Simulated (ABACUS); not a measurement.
## Geometry relaxation of KBr (part 1 of 2)

The run: geometry relaxation of KBr (Fm-3m, 2 atoms in the cell). Method and program: Kohn-Sham DFT of a periodic cell, LDA, GBRV ultrasoft 1.5 LDA, no spin polarisation (ABACUS 3.10.1).

The structure derives from an entry of the Crystallography Open Database.

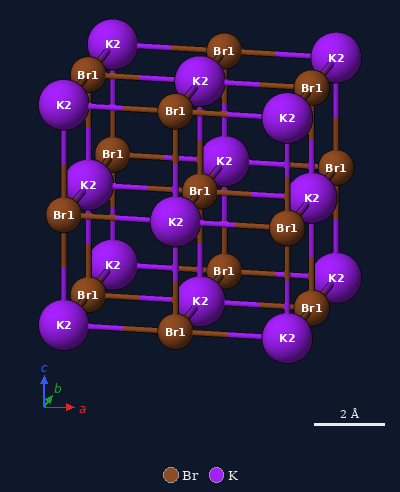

**Figure 1.** The starting structure (ball-and-stick view of the cell 4 times as large as that of the calculation, set on its symmetry axes, seen slightly off an axis; atoms are numbered from 1 in the order of the input). Near neighbours in the crystal (not all of them lie inside the picture): Br has 6 K at 3.30 Å; K has 6 Br at 3.30 Å.

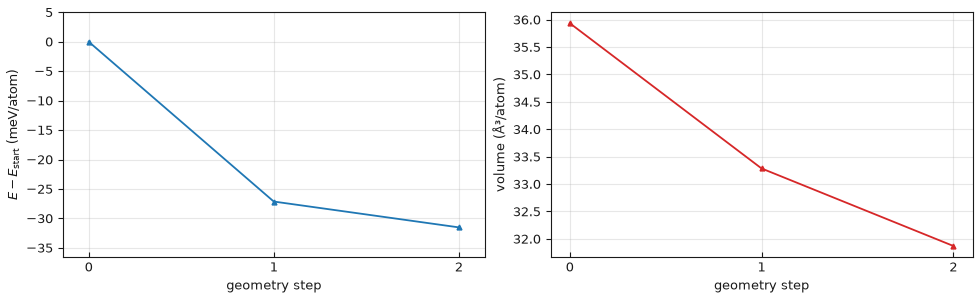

**Figure 2.** Progress of the relaxation, step by step (steps are counted from 0).

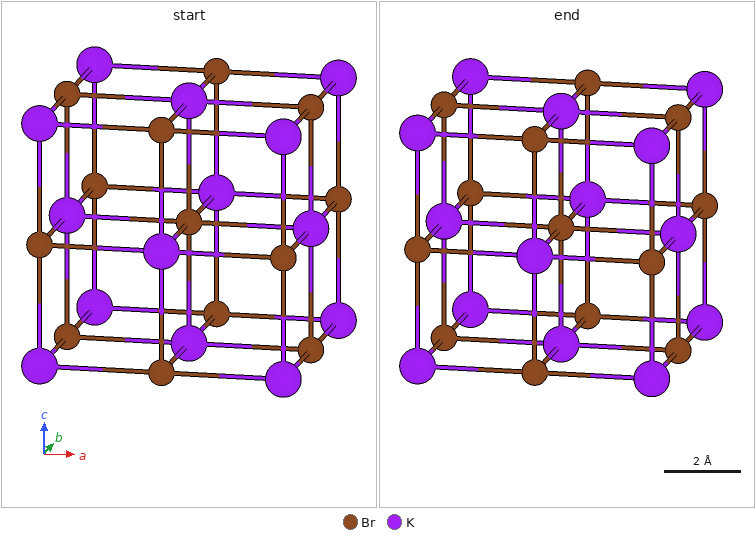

**Figure 3.** Before (left) and after (right) the relaxation, at one scale (ball-and-stick view of the cell 4 times as large as that of the calculation, set on its symmetry axes, seen slightly off an axis). No atom moves by more than 0.005 Å relative to the cell. Cell: a = b = c 6.600 → 6.341 Å (−3.9 %). Volume −11.3 %. Distances before and after: Br1–K2 3.300 → 3.171 Å. The space group stays Fm-3m (No. 225). Over 2 geometry steps the energy falls by 31.5 meV per atom. All forces vanish by symmetry, so only the cell relaxes. Pressure: −2.25 GPa at the start and −0.02 GPa at the end. (Atoms are counted from 1 in the order of the input.)

The input that produced these results follows, with the program's output.

Input:
```python
"""ABACUS run from a structure file: ASE reads it, the script writes STRU, KPT and INPUT."""
import re
import subprocess
from ase.io import read
from ase.units import Bohr

atoms = read("POSCAR")
atoms = atoms[(-atoms.numbers).argsort(kind="stable")]  # ABACUS lists atoms element by element
pseudo = {'Br': 'br_lda_v1.4.uspp.F.UPF', 'K': 'k_lda_v1.4.uspp.F.UPF'}
orbital = {}
magmoms = None
kmesh = [6, 6, 6]
params = {
    'suffix': 'KBr',
    'calculation': 'cell-relax',
    'basis_type': 'pw',
    'pseudo_dir': './',
    'symmetry': 1,
    'dft_functional': 'pz',
    'ecutwfc': 40,
    'pseudo_rcut': 10,
    'nspin': 1,
    'nbands': 12,
    'ks_solver': 'dav',
    'smearing_method': 'fd',
    'smearing_sigma': 0.00367493,
    'scf_thr': 1e-08,
    'scf_nmax': 100,
    'mixing_type': 'broyden',
    'mixing_beta': 0.7,
    'cal_force': 1,
    'cal_stress': 1,
    'ecutrho': 320,
    'relax_nmax': 60,
    'force_thr_ev': 0.005,
    'relax_method': 'cg',
    'out_stru': 1,
    'stress_thr': 0.2,
    'kpar': 4,
}

symbols = atoms.get_chemical_symbols()
elements = list(dict.fromkeys(symbols))
lines = ["ATOMIC_SPECIES"] + [f"{e} {atoms.get_masses()[symbols.index(e)]:.4f} {pseudo[e]}" for e in elements]
if orbital:
    lines += ["", "NUMERICAL_ORBITAL"] + [orbital[e] for e in elements]
lines += ["", "LATTICE_CONSTANT", f"{1 / Bohr:.10f}", "", "LATTICE_VECTORS"]
lines += [" ".join(f"{x:.10f}" for x in v) for v in atoms.cell]
lines += ["", "ATOMIC_POSITIONS", "Direct"]
for e in elements:
    lines += ["", e, "0.0", str(symbols.count(e))]
    for i, p in enumerate(atoms.get_scaled_positions(wrap=False)):
        if symbols[i] == e:
            mag = "" if magmoms is None else " mag " + " ".join(str(x) for x in (magmoms[i] if isinstance(magmoms[i], list) else [magmoms[i]]))
            lines.append(" ".join(f"{x:.10f}" for x in p) + " 1 1 1" + mag)
open("STRU", "w").write("\n".join(lines) + "\n")
open("KPT", "w").write("K_POINTS\n0\nGamma\n%d %d %d 0 0 0\n" % tuple(kmesh))
open("INPUT", "w").write("INPUT_PARAMETERS\n" + "".join(f"{k:<20s}{v}\n" for k, v in params.items()))

done = subprocess.run(['mpirun', '-np', '4', 'abacus'])
if done.returncode:
    raise SystemExit(done.returncode)
log = open("OUT.KBr/running_cell-relax.log").read()
print("final energy (eV):", re.findall(r"FINAL_ETOT_IS (\S+)", log))
```

File POSCAR:
```
KBr
1.0
    0.0000000000      3.3000000000      3.3000000000
    3.3000000000      0.0000000000      3.3000000000
    3.3000000000      3.3000000000      0.0000000000
Br K
1 1
Direct
    0.5000000000      0.5000000000      0.5000000000
    0.0000000000      0.0000000000      0.0000000000
```

File INPUT:
```
INPUT_PARAMETERS
suffix              KBr
calculation         cell-relax
basis_type          pw
pseudo_dir          ./
symmetry            1
dft_functional      pz
ecutwfc             40
pseudo_rcut         10
nspin               1
nbands              12
ks_solver           dav
smearing_method     fd
smearing_sigma      0.00367493
scf_thr             1e-08
scf_nmax            100
mixing_type         broyden
mixing_beta         0.7
cal_force           1
cal_stress          1
ecutrho             320
relax_nmax          60
force_thr_ev        0.005
relax_method        cg
out_stru            1
stress_thr          0.2
kpar                4
```

File STRU:
```
ATOMIC_SPECIES
Br 79.9040 br_lda_v1.4.uspp.F.UPF
K 39.0983 k_lda_v1.4.uspp.F.UPF

LATTICE_CONSTANT
1.8897261258

LATTICE_VECTORS
0.0000000000 3.3000000000 3.3000000000
3.3000000000 0.0000000000 3.3000000000
3.3000000000 3.3000000000 0.0000000000

ATOMIC_POSITIONS
Direct

Br
0.0
1
0.5000000000 0.5000000000 0.5000000000 1 1 1

K
0.0
1
0.0000000000 0.0000000000 -0.0000000000 1 1 1
```

File KPT:
```
K_POINTS
0
Gamma
6 6 6 0 0 0
```

Launch command:
```bash
OMP_NUM_THREADS=1 python run_abacus.py > log
```

Output:
```
ABACUS v3.10.1

               Atomic-orbital Based Ab-initio Computation at UStc

 ------------------------------------------------------------------------------------

 READING GENERAL INFORMATION
                           global_out_dir = OUT.KBr/
                           global_in_card = INPUT
                               pseudo_dir = ./
                              orbital_dir =
                                    DSIZE = 4
                                    GSIZE = 1

 READING UNITCELL INFORMATION
                                    ntype = 2
                  lattice constant (Bohr) = 1.88973
              lattice constant (Angstrom) = 1

 READING ATOM TYPE 1
                               atom label = Br
                      L=0, number of zeta = 1
                      L=1, number of zeta = 1
                      L=2, number of zeta = 1
             number of atom for this type = 1

 READING ATOM TYPE 2
                               atom label = K
                      L=0, number of zeta = 1
                      L=1, number of zeta = 1
                      L=2, number of zeta = 1
             number of atom for this type = 1

                        TOTAL ATOM NUMBER = 2
DIRECT COORDINATES
    atom                   x                   y                   z     mag                  vx                  vy                  vz
taud_Br1            0.5000000000        0.5000000000        0.5000000000  0.0000        0.0000000000        0.0000000000        0.0000000000
taud_K1            0.0000000000        0.0000000000        0.0000000000  0.0000        0.0000000000        0.0000000000        0.0000000000

                          Volume (Bohr^3) = 485.03
                             Volume (A^3) = 71.8739

 Lattice vectors: (Cartesian coordinate: in unit of a_0)
                   +0                +3.3                +3.3
                 +3.3                  +0                +3.3
                 +3.3                +3.3                  +0
 Reciprocal vectors: (Cartesian coordinate: in unit of 2 pi/a_0)
            -0.151515           +0.151515           +0.151515
            +0.151515           -0.151515           +0.151515
            +0.151515           +0.151515           -0.151515
 The esolver type has been set to : ksdft_pw

                PAO radial cut off (Bohr) = 10

 Read in pseudopotential file is br_lda_v1.4.uspp.F.UPF
                     pseudopotential type = US
          exchange-correlation functional = PZ
                 nonlocal core correction = 1
                        valence electrons = 7
                                     lmax = 2
                           number of zeta = 2
                     number of projectors = 6
                           L of projector = 0
                           L of projector = 0
                           L of projector = 1
                           L of projector = 1
                           L of projector = 2
                           L of projector = 2
                PAO radial cut off (Bohr) = 10

 Read in pseudopotential file is k_lda_v1.4.uspp.F.UPF
                     pseudopotential type = US
          exchange-correlation functional = PZ
                 nonlocal core correction = 1
                        valence electrons = 9
                                     lmax = 2
                           number of zeta = 4
                     number of projectors = 6
                           L of projector = 0
                           L of projector = 0
                           L of projector = 1
                           L of projector = 1
                           L of projector = 2
                           L of projector = 2
     initial pseudo atomic orbital number = 12

 SETUP THE ELECTRONS NUMBER
            electron number of element Br = 7
      total electron number of element Br = 7
             electron number of element K = 9
       total electron number of element K = 9
            AUTOSET number of electrons:  = 16
                           occupied bands = 8
                                   NBANDS = 12
                                   NLOCAL = 18

%%%%%%%%%%%%%%%%%%%%%%%%%%%%%%%%%%%%%%%%%%%%%%%%%%%%%%%%%%%%%%%%%%%%%%%%%%%%%%%%%%%%%%%%%%%%%%%%%%%%%%%%%%
 Warning: the number of valence electrons in pseudopotential > 1 for K: [Ar] 4s1
 Pseudopotentials with additional electrons can yield (more) accurate outcomes, but may be less efficient.
 If you're confident that your chosen pseudopotential is appropriate, you can safely ignore this warning.
%%%%%%%%%%%%%%%%%%%%%%%%%%%%%%%%%%%%%%%%%%%%%%%%%%%%%%%%%%%%%%%%%%%%%%%%%%%%%%%%%%%%%%%%%%%%%%%%%%%%%%%%%%

 SETUP THE PLANE WAVE BASIS
 energy cutoff for charge/potential (unit:Ry) = 160
            fft grid for charge/potential = [ 36, 36, 36 ]
                        fft grid division = [ 1, 1, 1 ]
        big fft grid for charge/potential = [ 54, 54, 54 ]
                                     nbxx = 157464
                                     nrxx = 46656

 SETUP PLANE WAVES FOR CHARGE/POTENTIAL
                    number of plane waves = 16529
                         number of sticks = 847

 PARALLEL PW FOR CHARGE/POTENTIAL
     PROC   COLUMNS(POT)             PW
        1            847          16529
 --------------- sum -------------------
        1            847          16529
                            number of |g| = 212
                                  max |g| = 14.4169
                                  min |g| = 0

 energy cutoff for dense charge/potential (unit:Ry) = 320
      fft grid for dense charge/potential = [ 54, 54, 54 ]
                                     nrxx = 157464

 SETUP PLANE WAVES FOR dense CHARGE/POTENTIAL
                    number of plane waves = 47183
                         number of sticks = 1723

 PARALLEL PW FOR dense CHARGE/POTENTIAL
     PROC   COLUMNS(POT)             PW
        1           1723          47183
 --------------- sum -------------------
        1           1723          47183
                            number of |g| = 424
                                  max |g| = 28.9256
                                  min |g| = 0

----------- Double Check Mixing Parameters Begin ------------
mixing_type: broyden
mixing_beta: 0.7
mixing_gg0: 1
mixing_gg0_min: 0.1
mixing_ndim: 8
----------- Double Check Mixing Parameters End ------------

 LATTICE VECTORS: (CARTESIAN COORDINATE: IN UNIT OF A0)
                   +0                +3.3                +3.3
                 +3.3                  +0                +3.3
                 +3.3                +3.3                  +0
                       right hand lattice = 1
                                   NORM_A = 4.6669
                                   NORM_B = 4.6669
                                   NORM_C = 4.6669
                           ALPHA (DEGREE) = 60
                           BETA  (DEGREE) = 60
                           GAMMA (DEGREE) = 60

 The lattice vectors have been changed (STRU_SIMPLE.cif)

(for optimal symmetric configuration:)
                             BRAVAIS TYPE = 3
                     BRAVAIS LATTICE NAME = 03. Cubic F (face-centered)
                                    ibrav = 3
                                    IBRAV = 3
                                  BRAVAIS = FACE CENTERED CUBIC
                       LATTICE CONSTANT A = 6.6
Original cell was already a primitive cell.
                        ROTATION MATRICES = 48
              PURE POINT GROUP OPERATIONS = 48
                   SPACE GROUP OPERATIONS = 48
                              POINT GROUP = O_h
               POINT GROUP IN SPACE GROUP = O_h

 SETUP K-POINTS
                                    nspin = 1
                   Input type of k points = Monkhorst-Pack(Gamma)
                                   nkstot = 216
                       right hand lattice = 1
(for reciprocal lattice: )
                             BRAVAIS TYPE = 2
                     BRAVAIS LATTICE NAME = 02. Cubic I (body-centered)
                                    ibrav = 2
                       right hand lattice = 1
(for k-lattice: )
                             BRAVAIS TYPE = 2
                     BRAVAIS LATTICE NAME = 02. Cubic I (body-centered)
                                    ibrav = 2
                       right hand lattice = 1
                        ROTATION MATRICES = 48
                               nkstot_ibz = 16
K-POINTS REDUCTION ACCORDING TO SYMMETRY
     IBZ    DIRECT_X    DIRECT_Y    DIRECT_Z  WEIGHT  ibz2bz
       1  0.00000000  0.00000000  0.00000000  0.0046       0
       2  0.16666667  0.16666667  0.16666667  0.0370       1
       3  0.33333333  0.33333333  0.33333333  0.0370       2
       4  0.50000000  0.50000000  0.50000000  0.0185       3
       5  0.16666667  0.16666667  0.00000000  0.0278       7
       6  0.33333333  0.33333333  0.16666667  0.1111       8
       7  0.50000000  0.50000000  0.33333333  0.1111       9
       8  0.50000000  0.33333333  0.33333333  0.1111      10
       9  0.33333333  0.16666667  0.16666667  0.0556      11
      10  0.33333333  0.33333333  0.00000000  0.0278      14
      11  0.50000000  0.50000000  0.16666667  0.1111      15
      12 -0.33333333  0.33333333  0.33333333  0.0556      16
      13  0.50000000  0.50000000  0.00000000  0.0139      21
      14  0.50000000  0.33333333  0.16666667  0.1111      51
      15  0.50000000  0.33333333 -0.33333333  0.1111      52
      16  0.50000000  0.33333333 -0.16666667  0.0556      58

                               nkstot now = 16
[... K-POINTS DIRECT COORDINATES: 16 rows ...]

           k-point number in this process = 4
       minimum distributed K point number = 4
[... stars of the k points ...]

[... K-POINTS CARTESIAN COORDINATES: 4 rows ...]

[... K-POINTS DIRECT COORDINATES: 4 rows ...]

 SETUP PLANE WAVES FOR WAVE FUNCTIONS
     energy cutoff for wavefunc (unit:Ry) = 40
              fft grid for wave functions = [ 36, 36, 36 ]
                    number of plane waves = 2637
                         number of sticks = 253

 PARALLEL PW FOR WAVE FUNCTIONS
     PROC   COLUMNS(POT)             PW
        1            253           2637
 --------------- sum -------------------
        1            253           2637

 SETUP NONLOCAL PSEUDOPOTENTIALS IN PLANE WAVE BASIS
 Br non-local projectors:
 projector 1 L=0
 projector 2 L=0
 projector 3 L=1
 projector 4 L=1
 projector 5 L=2
 projector 6 L=2
 K non-local projectors:
 projector 1 L=0
 projector 2 L=0
 projector 3 L=1
 projector 4 L=1
 projector 5 L=2
 projector 6 L=2
      TOTAL NUMBER OF NONLOCAL PROJECTORS = 36

 Init Non-Local PseudoPotential table :
 Init Non-Local-Pseudopotential done.

                                     npwx = 2085

 Make real space PAO into reciprocal space.
       max mesh points in Pseudopotential = 731
     dq(describe PAO in reciprocal space) = 0.01
                                    max q = 1272

 number of pseudo atomic orbitals for Br is 2
WARNING: norm of atomic wavefunction # 2 of atomic type Br is 0.999998, renormalized

 number of pseudo atomic orbitals for K is 4
WARNING: norm of atomic wavefunction # 3 of atomic type K is 0.997205, renormalized
WARNING: norm of atomic wavefunction # 4 of atomic type K is 0.974917, renormalized

 -------------------------------------------
 STEP OF RELAXATION : 1
 -------------------------------------------
                                 init_chg = atomic

 PW ALGORITHM --------------- ION=   1  ELEC=   1--------------------------------

 Notice: Threshold on eigenvalues was too large.
 hsover_error=0.16 > DRHO=0.0947532
 Origin diag ethr = 0.01
 New diag ethr = 0.000592208

 Density error is 0.0891873757771
                          Error Threshold = 0.000592207781589
----------------------------------------------------------
     Energy           Rydberg                 eV
```
